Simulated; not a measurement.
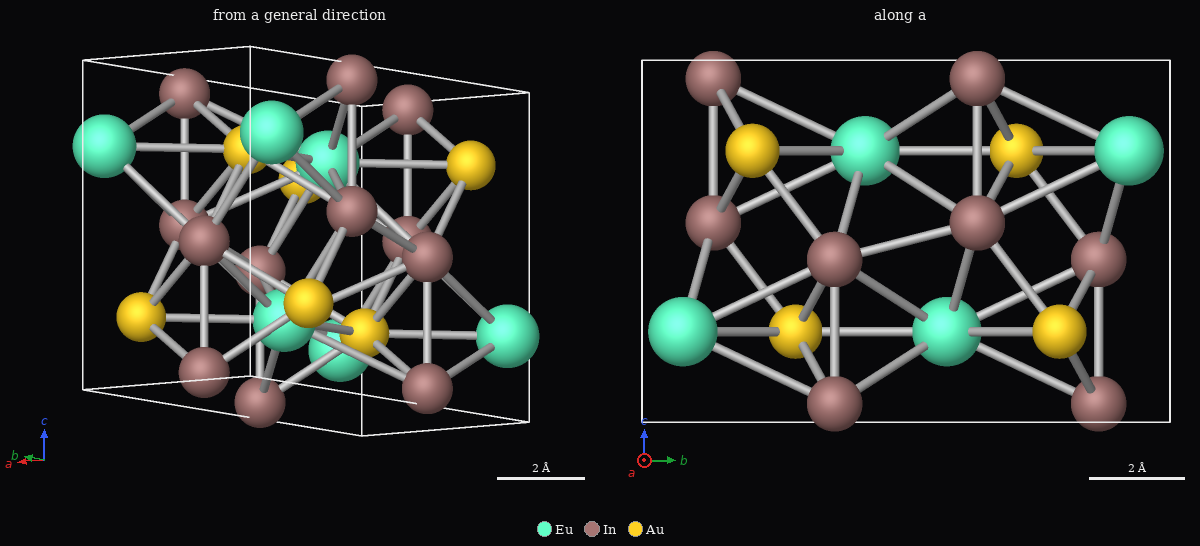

The crystal in a ball-and-stick representation, seen from a general direction and along the a axis. The edges of the conventional unit cell are marked.

Q: Formula?

A: EuIn2Au. The cell holds 4 Eu, 8 In, 4 Au, counting shared atoms by their share.

Q: What lattice type does the structure have?

A: Base-centred orthorhombic.

Q: Give the space group.

A: Cmcm (No. 63), with Eu on 4c, In on 8f and Au on 4c.

The structure comes from a structure as deposited in the Crystallography Open Database. What is shown is the relaxed result from the program, DFT PBE, scalar-relativistic, plane waves, PAW.

The PBE cell relaxation behind this (8 atoms in its input) needed 62 s of wall time on 8 threads of Intel Xeon 6975P-C (Granite Rapids), with a peak memory of 2.1 GiB. The host was shared with other jobs. The program was a development build.
